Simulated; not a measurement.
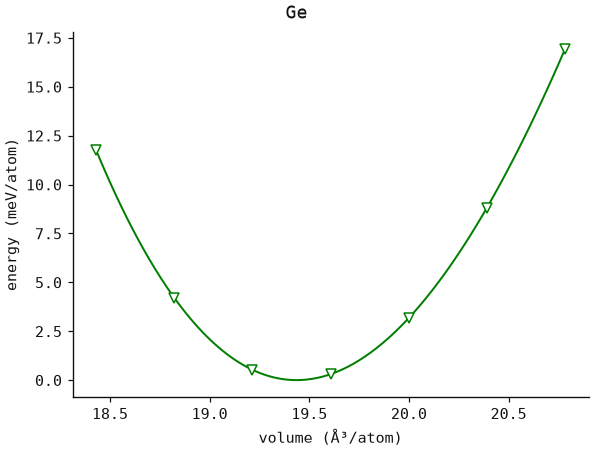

The plot gives the computed energy against volume for Ge, space group Cmmm (No. 65).

Starting cell:
```
Ge
1.0
     1.39715   -2.60052    0.00000
     1.39715    2.60052    0.00000
     0.00000    0.00000    2.69823
Ge
1
Direct
  0.50000 0.50000 0.00000
```

Method: all-electron LAPW DFT, no spin polarisation; energies at scaled volumes of the given cell, shape and fractions fixed, counted from the fit's minimum, third-order Birch-Murnaghan fit. Level: PBE.

k mesh 11×11×10; occupations Fermi–Dirac; smearing width 0.05 eV; potentials all electron LAPW, scalar relativistic; program settings basis error eV/atom 0.0005.

From this curve and the settings, what does the calculation give for the pressure at the same points?

The pressure falls from 3.93 GPa at volume 18.43 Å³/atom to −3.78 GPa at 20.78 Å³/atom, and changes sign near 19.44 Å³/atom.

```tsv
volume (Å³/atom)	pressure (GPa)
18.43	3.93
18.82	2.27
19.21	0.77
19.61	-0.56
20.00	-1.76
20.39	-2.83
20.78	-3.78
```

Note: shape and atomic fractions are frozen while scaling, which makes layered, chain and framework solids too stiff.

Cost: the PBE equation of state behind this took 90 s on one thread of Arm Neoverse V2. The host was shared, so the time is rough. The program was a development build.
